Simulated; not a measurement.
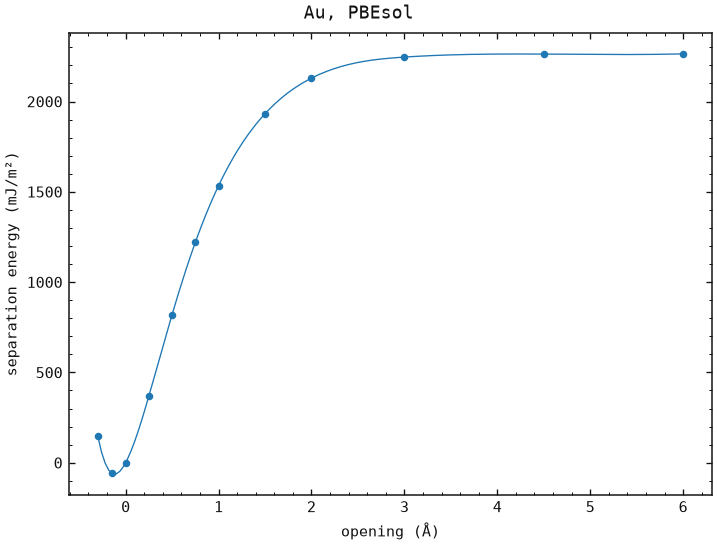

Plotted: separation energy against opening for Au, space group Im-3m (No. 229).

Starting cell:
```yaml
crystal:
  lattice:
    - [-1.65727, 1.65727, -1.65727]
    - [-1.65727, -1.65727, 1.65727]
    - [0.00000, 6.62908, 6.62908]
  atoms:
    - { symbol: Au, position: [0.00000, 0.00000, 0.87500] }
    - { symbol: Au, position: [0.50000, 0.50000, 0.12500] }
    - { symbol: Au, position: [0.00000, 0.00000, 0.37500] }
    - { symbol: Au, position: [0.50000, 0.50000, 0.62500] }
```

How it was computed, with an electronic-structure code: rigid opening of a crystal across a plane by lengthening cell vector c along the normal, one cut a cell, unrelaxed, by plane-wave density functional theory with PAW datasets, free energies less that of the undisturbed cell; scalar-relativistic. Level: PBEsol, no spin polarisation.

wave cutoff 420 eV; k mesh 17×17×5; occupations Gaussian; smearing width 0.15 eV; k shift (0, 0, 0) (mesh steps); start as given; height of the cut 0 (fraction of cell vector c).

From this curve and the settings, what does the calculation give for the traction at the same points?

The traction goes from −26.24 GPa at opening −0.30 Å to 0.00 GPa at 6.00 Å, not monotonically, with a high of 17.79 GPa at 0.25 Å.

```
opening (Å)  traction (GPa)
      -0.30          -26.24
      -0.15           -3.28
       0.00            9.68
       0.25           17.79
       0.50           17.47
       0.75           14.31
       1.00           10.82
       1.50            5.57
       2.00            2.58
       3.00            0.36
       4.50            0.02
       6.00            0.00
```

Limits of the calculation: reference crystal is not relaxed.

Time and hardware: 12 of the runs behind this (PBEsol single point; inputs of 4 atoms) took 8.4 to 19 s of wall time each (median 10 s), on 2 threads of Intel Xeon 6975P-C (Granite Rapids). Launch command: `dft run input.yaml --threads 2 --pin off --max-ram 5120MiB --backend cpu --events-out ev --progress --plain --runs-dir out`. The hosts were shared, and the program was a development build.
